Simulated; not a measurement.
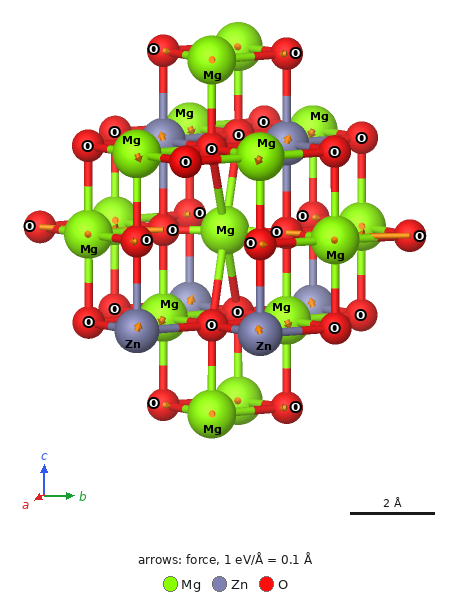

Starting geometry of a defect cell of composition Mg₅Zn₂O₈ (cell charge −2) (started half-way along a vacancy jump, in the symmetry of that start) with the computed forces as orange arrows. The picture is a ball-and-stick view of the atoms within 5.0 Å of the atom that moves most (axes of the conventional cell (2 times the calculation's cell) (origin shifted)), seen slightly off an axis. Lengths and directions refer to the drawn axes.

Computed with DFT PBE, scalar-relativistic, plane waves, PAW. (plane-wave cutoff 420 eV; k-point mesh 4 × 4 × 4; occupations gaussian; smearing width 0.05 eV; no spin polarisation; atoms relaxed in a fixed cell; force threshold 0.02 eV/Å; at most 60 steps)

Question: Is this structure relaxed? If not, where do the atoms go?

Answer: It isn't relaxed: the largest force vector, on O atoms, is 14.08 eV/Å. The final displacements follow the starting forces only in part (cosine between the two patterns 0.42). A Mg atom moves most: 0.53 Å along +c. Largest moves by element: Mg 0.53 Å, Zn 0.43 Å, O 0.31 Å. The cell doesn't change. Among the contacts that change: O–Zn 2.162 → 2.781 Å, Mg–Mg 2.618 → 3.202 Å, Mg–O 2.635 → 2.057 Å, Mg–O 2.597 → 3.170 Å. Among the angles between lasting bonds that change: O–Mg–O 178.1° → 129.0°, O–Zn–O 180.0° → 152.0°, O–Zn–O 90.0° → 111.5°. After 7 accepted moves (8 points after the start) the energy has fallen by 5.542 eV per cell of the calculation. Largest force component: 14 eV/Å at the start, 0.019 eV/Å at the end. 1 step only repeated the SCF at the same geometry. Cost: 59 s on 4 threads of Arm Neoverse V1, on a shared host, peak memory 0.69 GiB.

Limits of the set-up: the periodic images lie only 6.0 Å apart, so the values are limited by the cell's size; the cell is charged, on a uniform background, and energies carry no finite-size correction.
